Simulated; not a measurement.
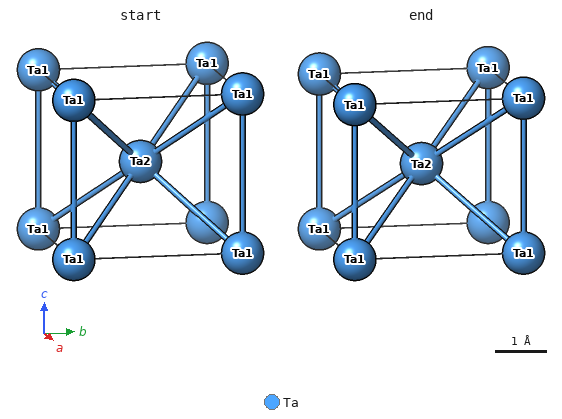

The structure of crystalline Ta (set up in I4/mmm) before (left) and after (right) a relaxation, at one scale.

Style: ball-and-stick. Shown: the cell of the calculation, slightly off an axis.

Case: biaxial strain in the a-b plane of +4.0 %; c and atoms relaxed.

Theory: DFT PBEsol, scalar-relativistic, plane waves, PAW. Set-up: plane-wave cutoff 420 eV; k-point mesh 16 × 16 × 16; occupations gaussian; smearing width 0.1 eV; no spin polarisation; cell relaxed at fixed a, b, gamma; force threshold 0.008 eV/Å; at most 40 steps.

**Describe what moved and what it gained.**

The atoms keep their places relative to the cell (all moves are under 0.005 Å). The drawn cell changes as follows: a = b unchanged at 3.412 Å, c 3.202 → 3.117 Å (−2.7 %); the volume changes by −2.7 %. Some distances before and after: Ta1–Ta1 3.202 → 3.117 Å, Ta1–Ta2 2.895 → 2.872 Å. The space group stays I4/mmm (No. 139). After 6 accepted moves (8 points after the start) the energy has fallen by 17.9 meV per cell of the calculation. All forces vanish by symmetry, so only the cell relaxes. The pressure goes from −9.65 to −4.63 GPa. At 2 points the geometry stayed and the basis and grid were re-selected for the new cell (energy shift of 0.3 meV per cell of the calculation at most each time). The run took 81 s on 1 thread of Intel(R) Xeon(R) Platinum 8488C (Sapphire Rapids), with other jobs on the host, peak memory 0.57 GiB.
